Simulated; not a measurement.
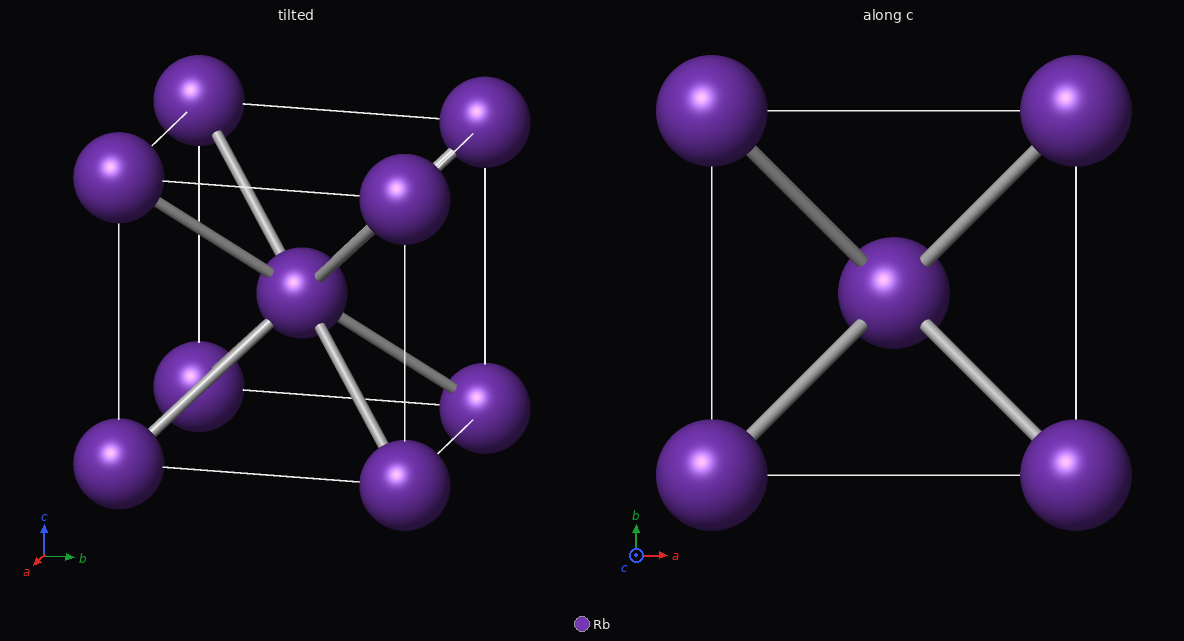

Ball-and-stick representation of a periodic structure, projected slightly off an axis and along the c axis. The wireframe shows the conventional unit cell.

Treated as bonds: Rb–Rb up to 5.01 Å (cut-off distances).

Count the atoms in the cell.

2 (rubidium), counting shared atoms by their share.

Which of the Bravais lattices applies?

Body-centred cubic.

What space-group symmetry does the structure have?

Im-3m (No. 229), with Rb on 2a.

To which atoms is each Rb bonded?

Eight Rb in a cubic arrangement.

What extended units do the bonds make?

The bonds build a three-dimensional framework.

It goes back to a measured structure from the Crystallography Open Database. The cell was then strained or its atoms displaced on purpose. A calculation with the program used it as input.

Timing: the PBE single point behind this took 3.7 s of wall time on one thread of Arm Neoverse V1, with a peak memory of 0.32 GiB. The host was shared, so the time is rough. The program was a development build.
